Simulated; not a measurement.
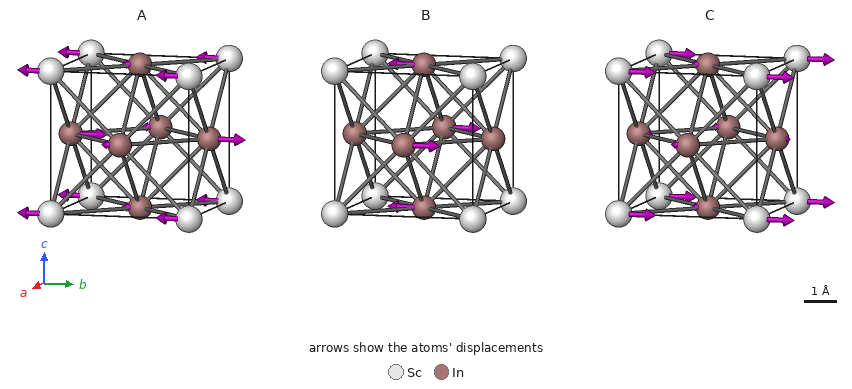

Modes of a crystal of ScIn₃, space group Pm-3m (No. 221), at the zone centre (one member of each degenerate set). The purple arrows give the relative displacements of the atoms. Style: ball-and-stick. Shown: the cell of the calculation, slightly off an axis.

Method: DFT PBE, scalar-relativistic, plane waves, PAW.

The frequencies depend somewhat on the k-mesh and the smearing.

Q: Which are infrared-active and which Raman-active?

A: A is T₁u, infrared-active by symmetry (110 cm⁻¹). B is T₂u, silent by symmetry (neither infrared- nor Raman-active) (84 cm⁻¹). C is T₁u, infrared-active by symmetry (175 cm⁻¹). The crystal has a centre of inversion, so no mode is both. In a metal the free carriers screen the infrared response.

The PBE phonon run behind this took 21 min of wall time on one thread of Intel Xeon at 2.7 GHz, with a peak memory of 1.7 GiB. The host was shared, and the program was a development build.
